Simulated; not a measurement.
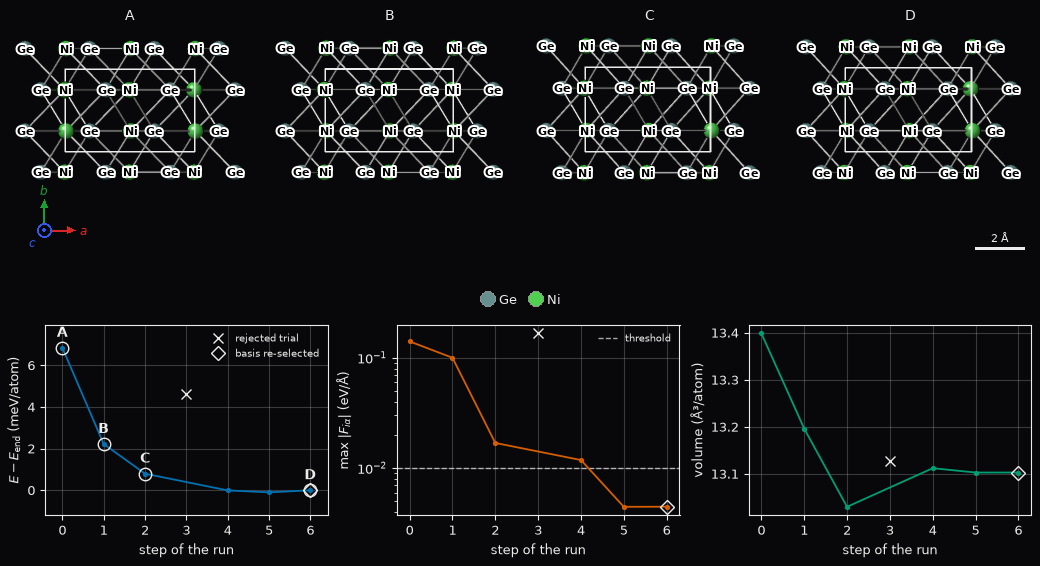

Frames of a relaxation of crystalline NiGe (set up in Pnma), marked on the history of the run. Style: ball-and-stick. Shown: the cell of the calculation, along the c axis.

The run lets cell and atoms move.

Method: Kohn-Sham DFT of a periodic cell, PBEsol, built-in PAW.

The input:
```yaml
crystal:
  lattice:
    - [5.381, 0.0, 0.0]
    - [0.0, 3.428, 0.0]
    - [0.0, 0.0, 5.811]
  atoms:
    - { symbol: Ge, position: [0.312, 0.75, 0.917] }
    - { symbol: Ge, position: [0.688, 0.25, 0.083] }
    - { symbol: Ge, position: [0.188, 0.25, 0.417] }
    - { symbol: Ge, position: [0.812, 0.75, 0.583] }
    - { symbol: Ni, position: [0.495, 0.75, 0.31], spin: 1.0 }
    - { symbol: Ni, position: [0.505, 0.25, 0.69], spin: 1.0 }
    - { symbol: Ni, position: [0.005, 0.25, 0.81], spin: 1.0 }
    - { symbol: Ni, position: [0.995, 0.75, 0.19], spin: 1.0 }
hamiltonian:
  xc: pbesol
  pseudopotentials: { kind: paw }
magnetization:
  spin_polarized: true
kpoints:
  mp_grid: { grid: [5, 8, 5] }
scf:
  occupations: { method: fermi_dirac, width: 0.05 }
output:
  forces: true
  stress: true
  eigenvalues: true
relax:
  f_tol: 0.01
  max_steps: 40
  cell: { stress_tol: 0.05 }
```

Launched with:
```bash
dft run input.yaml --threads 4 --pin off --max-ram 11264MiB --backend cpu --events-out ev --progress --plain --runs-dir out
```

**What happens along the run?**

After 4 accepted moves (6 points after the start) the energy has fallen by 6.8 meV per atom. Largest force component: 0.14 eV/Å at the start, 0.0045 eV/Å at the end. The pressure goes from −3.24 to 0.02 GPa. The line search rejected the trial step at point 3 of the run, counted from 0. The SCF was repeated once at an unchanged geometry on a basis and grid sized afresh for the cell, which shifted the energy by 0.1 meV per atom at most. The largest moves relative to the cell, 0.046 Å, are those of Ge atoms. Largest moves by element: Ge 0.046 Å, Ni 0.013 Å. The drawn cell changes as follows: a 5.381 → 5.249 Å (−2.5 %), b 3.428 → 3.487 Å (+1.7 %), c 5.811 → 5.728 Å (−1.4 %); the volume changes by −2.2 %. Near-neighbour distances that change, for instance: Ge–Ni 2.460 → 2.430 Å, Ge–Ni 2.399 → 2.382 Å, Ge–Ni 2.329 → 2.321 Å. Among the angles between lasting bonds that change: Ni–Ge–Ni 88.3° → 91.7°, Ge–Ni–Ge 88.3° → 91.7°, Ni–Ge–Ni 91.2° → 94.1°. The space group stays Pnma (No. 62). The program noted that the starting moments weren't kept. Energy changes below include the shifts from bases selected anew. From step 0 to 1: Ge atoms move most (0.02 Å), volume −1.5 %, energy −4.6 meV per atom. From step 1 to 2: Ge atoms move most (0.04 Å), volume −1.3 %, energy −1.4 meV per atom. From step 2 to 6: volume +0.6 %, energy −0.8 meV per atom.

Run time: the PBEsol cell relaxation behind this (8 atoms in its input) took 2.5 min of wall time on 4 threads of Arm Neoverse V2, with a peak memory of 0.92 GiB. The host was shared with other jobs. The program was a development build.
